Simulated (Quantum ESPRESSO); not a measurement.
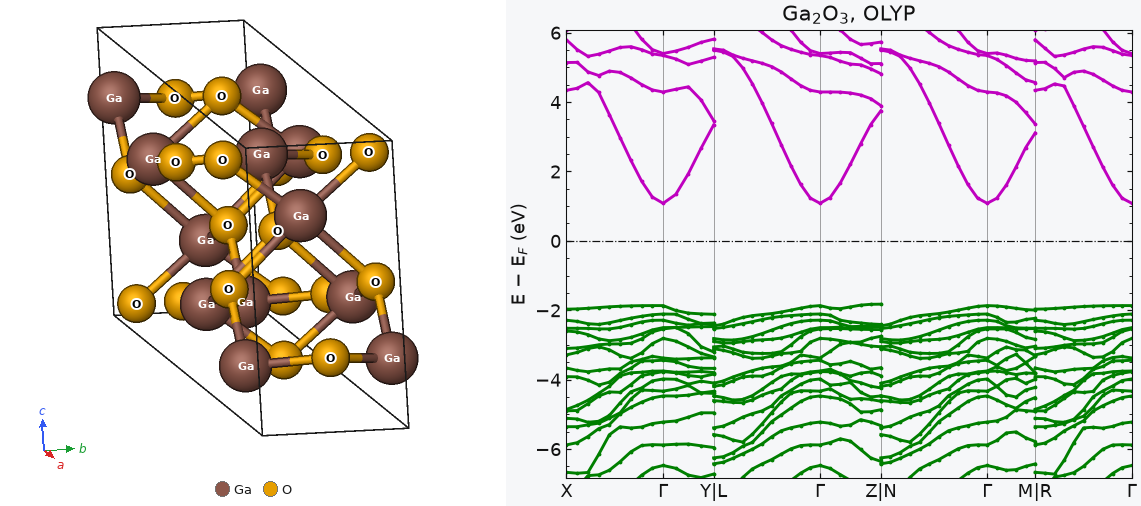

Band structure, beside the structure. Energies are counted from the Fermi level.

Structure: Ga₂O₃, space group C2/m (No. 12), 10 atoms in the primitive cell; a = 6.29 Å, b = 6.29 Å, c = 5.80 Å, α = 103.41°, β = 103.41°, γ = 27.93°.

Computed with Quantum ESPRESSO: OLYP, PseudoDojo 0.4.1 SR PBE standard, no spin polarisation, no spin-orbit coupling, 6×6×4 k mesh, 1143 eV cutoff, Fermi-Dirac smearing of 0.05 eV.

Question: Read off the fundamental gap and say whether it is direct.

Answer: A semiconductor. The gap along this path is 2.91 eV, from the valence-band top at Z to the conduction-band bottom at Γ; the smallest direct gap, at Γ, is only slightly larger at 2.95 eV. At Γ the top valence band lies only 0.04 eV lower.

Question: How many bands meet at the valence-band top?

Answer: The top valence level at Z is a single band, not degenerate (spin aside).

The potentials were made for another functional. LDA, GGA and most meta-GGA functionals understate gaps. The cell is at 11 GPa in this functional. In reduced coordinates of the cell that was run, X is (0, 0.5, 0), Y is (0, 0, −0.5), L is (0, 0.5, −0.5), Z is (−0.5, −0.5, 0.5), N is (−0.5, 0, 0.5), M is (−0.5, −0.5, 0) and R is (−0.5, 0, 0).

The OLYP band structure behind this (10 atoms in its input) needed 26 min (wall time) on one thread of Arm Neoverse V1. The host was shared with other jobs. The version of Quantum ESPRESSO was 7.5.
